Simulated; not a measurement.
**TiSi: 6 runs along one coordinate**

System: TiSi (Amm2, 2 atoms in the cell).
Method: Kohn-Sham DFT of a periodic cell, r2SCAN, built-in PAW, no spin polarisation.

The 6 runs differ only in the geometry, by an even scaling of the cell at fixed fractional positions. The structure derives from a Materials Project entry.

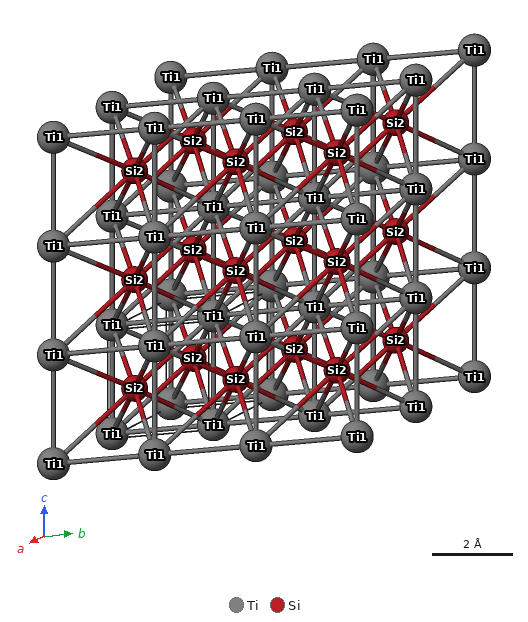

Figure 1. The structure of run 4 (ball-and-stick view of the cell of the calculation, repeated 2 × 3 × 3, seen slightly off an axis; atoms are numbered from 1 in the order of the input).

### Input of run 4
```yaml
crystal:
  lattice:
    - [3.798949, 0.0, 0.0]
    - [0.0, 1.806697, 2.139481]
    - [0.0, -1.806697, 2.139481]
  atoms:
    - { symbol: Ti, position: [0.0, 0.044836, 0.044836] }
    - { symbol: Si, position: [0.5, 0.556664, 0.556664] }
hamiltonian:
  xc: r2scan
  pseudopotentials: { kind: paw }
kpoints:
  mp_grid: { grid: [7, 10, 10] }
scf:
  occupations: { method: fermi_dirac, width: 0.05 }
output:
  forces: true
  stress: true
  eigenvalues: true
```

Command:
```bash
dft run input.yaml --threads 2 --pin off --max-ram 5632MiB --backend cpu --events-out ev --progress --plain --runs-dir out
```

Lattice vectors (Å) and fractional positions of run 4:
```
   3.798949    0.000000    0.000000
   0.000000    1.806697    2.139481
   0.000000   -1.806697    2.139481
Ti  0.000000  0.044836  0.044836
Si  0.500000  0.556664  0.556664
```

Run 2 differs from it as follows:
```diff
-    - [3.798949, 0.0, 0.0]
-    - [0.0, 1.806697, 2.139481]
-    - [0.0, -1.806697, 2.139481]
+    - [3.7476055574, 0.0, 0.0]
+    - [0.0, 1.7822791824, 2.11056555]
+    - [0.0, -1.7822791824, 2.11056555]
```

### Results, with one run withheld

```tsv
run	volume per atom (Å³)	free energy per atom, from the lowest run given (meV)	pressure (GPa)
1	13.803	15.06	7.54
2	14.097	?	?
3	14.391	0.00	0.89
4	14.684	1.04	−1.97
5	15.272	17.55	−6.87
6	15.566	32.08	−8.95
```

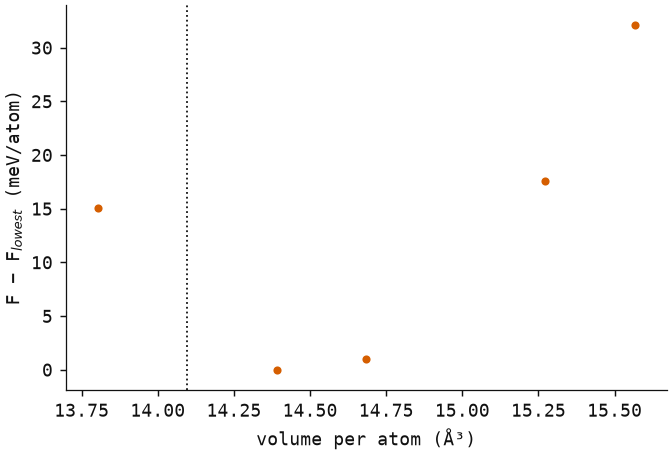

Figure 2. Free energy per atom of the runs given; the dotted line marks run 2.

What should run 2 give?

A cubic polynomial in V^(−2/3) (the Birch–Murnaghan form), fitted to the 5 runs given, misses them by under 0.01 meV per atom. With x = V^(−2/3) − 0.16649 Å⁻², it reads F = 1.5265 − 1904.7 x + 5.1342e+05 x² + 2.3992e+05 x³ (meV per atom). At run 2 it gives 4.46 meV per atom, and the run itself gives 4.48. The slope of the fit gives a pressure −dF/dV of 4.05 GPa there, and the run prints 4.05 GPa. The fit has its minimum at 14.478 Å³ per atom, where V d²F/dV² gives 143 GPa. Cell shape and fractional positions are held, so this is the stiffness under even scaling; the relaxed bulk modulus wasn't computed.

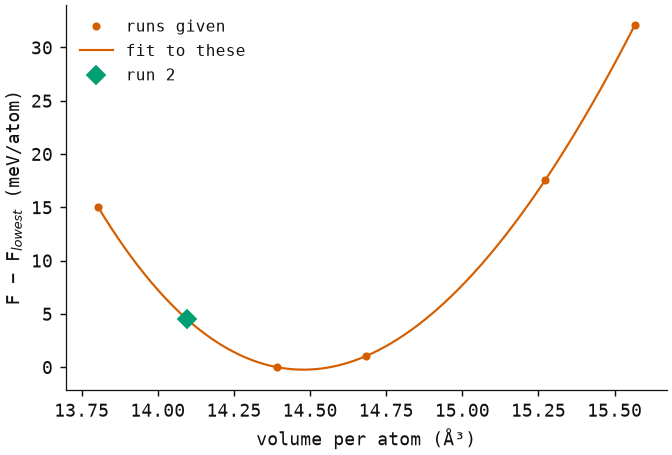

Figure 3. The fit and the withheld run.

### Output, shortened to warnings, some set-up lines, iterations and results (run 2)
```
Basis set: ecut = 500 eV, 713 PW (Γ), exchange–correlation on 120×96×96 points (64 copies of the dense FFT grid, shifted against one another)
Symmetry: 4 space group operations
k-points: 124 of 700 (time reversal used)
Initial density: superposition of atomic densities (neutral atoms: chi_scale 0, normalization atom), corrected by the library's trained network
[...]
SCF iter   1: F=—  HF=-3144.460105 eV  |F-HF|=—  |Δ(HF+E_count)|=         —  Δρ=1.36e-2  dr2=4.79e-2  dr2_τ=2.42e-2  ethr=1.77e-3  ⟨swp⟩=5.0  Hψ=8546  notcnv=0
SCF iter   2: F=—  HF=-3144.503024 eV  |F-HF|=—  |Δ(HF+E_count)|=   4.29e-2  Δρ=4.44e-3  dr2=3.54e-3  dr2_τ=6.51e-4  ethr=2.99e-4  ⟨swp⟩=2.5  Hψ=3800  notcnv=0
SCF iter   3: F=—  HF=-3144.503625 eV  |F-HF|=—  |Δ(HF+E_count)|=   6.01e-4  Δρ=1.94e-3  dr2=7.60e-4  dr2_τ=4.02e-5  ethr=2.21e-5  ⟨swp⟩=2.0  Hψ=2119  notcnv=0
SCF iter   4: F=—  HF=-3144.503944 eV  |F-HF|=—  |Δ(HF+E_count)|=   3.19e-4  Δρ=7.49e-4  dr2=2.41e-4  dr2_τ=1.28e-5  ethr=4.75e-6  ⟨swp⟩=2.2  Hψ=2306  notcnv=0
SCF iter   5: F=—  HF=-3144.503910 eV  |F-HF|=—  |Δ(HF+E_count)|=   3.41e-5  Δρ=1.28e-4  dr2=1.51e-6  dr2_τ=2.48e-7  ethr=1.51e-6  ⟨swp⟩=2.2  Hψ=1832  notcnv=0
SCF iter   6: F=—  HF=-3144.503915 eV  |F-HF|=—  |Δ(HF+E_count)|=   5.36e-6  Δρ=1.37e-5  dr2=2.72e-8  dr2_τ=1.48e-9  ethr=6.25e-10  ⟨swp⟩=2.9  Hψ=6022  notcnv=0
SCF iter   7: F=-3144.503915 eV  HF=-3144.503915 eV  |F-HF|=5.91e-10  |Δ(HF+E_count)|=   2.84e-9  Δρ=2.85e-6  dr2=1.04e-9  dr2_τ=4.45e-11  ethr=1.70e-10  ⟨swp⟩=2.0  Hψ=4821  …
SCF 1 converged in 7 iterations: F = -3144.503915 eV  dr2 = 1.04e-9
SCF converged after 7 iterations
Free energy (F): -3144.503915 eV
Harris-Foulkes:  -3144.503915 eV  (|F-HF|=5.91e-10)
Internal energy: -3144.496451 eV  (E = F + TS)
E sigma→0 (E₀):  -3144.500183 eV
Entropy (-TS):   -0.007464 eV (-3.732 meV/atom)
Fermi energy:    13.940585 eV
--- Per-component energies (eV) ---
  E_band       = -133.740989
  E_kinetic    = 318.805846
  E_local      = -934.719232  (includes V_loc(G=0)·N_el)
  E_nonlocal   = 32.429496
  E_hartree    = 404.458441
  E_xc         = -147.068829
  E_vxc        = -186.703738  (∫ρ·V_xc dr)
  E_paw        = -1576.941592  (= ΣΔE_a)
  E_vpaw       = -183.840175  (= ΣTr[D̂ρ^β])
  E_aug_tail   = 0.000111  (compensation charges beyond the density's cutoff)
  E_vtau       = 11.369498  (kinetic-family band-sum trace: ∫τ·v_τ [+ j·A + Jᵃ·Aᵃ] dr)
  E_ewald      = -1241.130802
  E_core_change = -0.329890  (= ΣΔE_core)
  E_smearing   = -0.007464  (= −TS)
  E_closure    = -0.000000  (closes the sum)
  Σ components = -3144.503915   (vs F -3144.503915, Δ=0.00e0)
--- Forces (eV/Å), atoms counted from 1 ---
  atom   1  Ti     0.00000000     0.00000000     0.06099680
  atom   2  Si     0.00000000     0.00000000    -0.06098572
  max |Σ_I F_I| component: 1.11e-5 eV/Å
--- Stress (GPa, compression-positive) ---
        5.668191       0.000000       0.000000
        0.000000       4.697951       0.000000
        0.000000       0.000000       1.795958
  P = ⅓ Tr σ = 4.0540 GPa (40.540 kbar)
```

Time and hardware: 6 timed runs behind this (r2SCAN single point; inputs of 2 atoms) needed 12 to 15 s of wall time each (median 13 s), on 2 threads of Intel Xeon at 2.5 GHz (Skylake/Cascade Lake). The hosts were shared, and the program was a development build.
